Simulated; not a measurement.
```
La Sn O
1.0
    -4.76844    4.76844    0.00000
    -4.76844   -4.76844    0.00000
     4.76844    0.00000    6.42479
La Sn O
1 7 16
Direct
  0.62500 0.12500 0.25000
  0.87944 0.37944 0.75889
  0.12500 0.62500 0.25000
  0.37056 0.87056 0.74111
  0.99952 0.99952 0.99904
  0.25048 0.25048 0.50096
  0.49586 0.49586 0.99172
  0.75414 0.75414 0.50828
  0.94767 0.12500 0.25000
  0.17500 0.37166 0.74332
  0.43410 0.62500 0.25000
  0.68168 0.87834 0.75668
  0.30233 0.12500 0.25000
  0.56832 0.37166 0.74332
  0.81590 0.62500 0.25000
  0.07500 0.87834 0.75668
  0.48246 0.19040 0.96492
  0.76754 0.47548 0.53508
  0.00271 0.69570 0.00541
  0.24729 0.94029 0.49459
  0.48246 0.77452 0.96492
  0.76754 0.05960 0.53508
  0.00271 0.30971 0.00541
  0.24729 0.55430 0.49459
```

Method: DFT PBEsol, scalar-relativistic, plane waves, PAW.

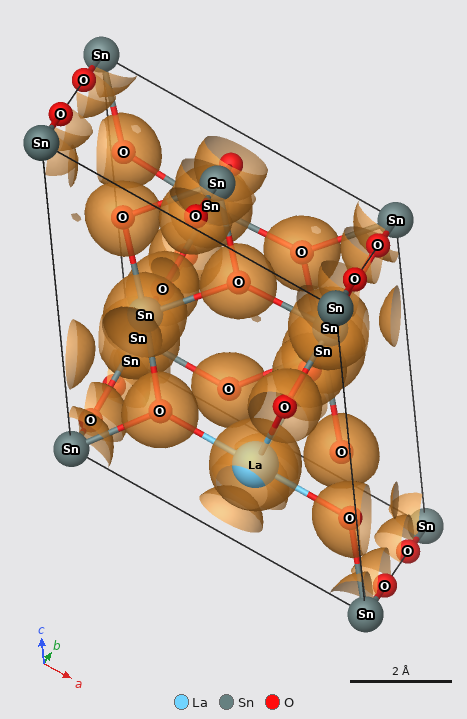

LaSn$_{7}$O$_{16}$ (cell charge −1, with a compensating background) (cell with a defect). Isosurface of the valence charge density (pseudo) at 1 e/Å³ (orange), seen slightly off an axis. Sticks mark near contacts.

**What does this surface tell about the bonding?**

At this value the density breaks into separate islands; it holds about 70 % of the electrons treated as valence (semicore included). It bridges none of the near contacts. It is pinched off along the sampled Sn–O (1.98 Å), La–O (2.18 Å), Sn–O (2.04 Å) and Sn–O (2.08 Å) contacts. On the grid the lowest density along these lines, outside the cores, is 0.79 e/Å³ (Sn–O, 1.98 Å), 0.69 e/Å³ (La–O, 2.18 Å), 0.7 e/Å³ (Sn–O, 2.04 Å) and 0.63 e/Å³ (Sn–O, 2.08 Å).

**Does the calculation make it a metal, or give it a gap?**

It is gapped, with a Kohn–Sham gap of 0.94 eV at the computed k-points, an upper bound to the gap of this method.

The PBEsol relaxation behind this (24 atoms in its input) took 20 s of wall time on 8 threads of Arm Neoverse V1, with a peak memory of 1.6 GiB. The command was `dft run input.yaml --threads 8 --pin off --max-ram 16384MiB --backend cpu --events-out ev --progress --plain --runs-dir out`. The host was shared, and the program was a development build.
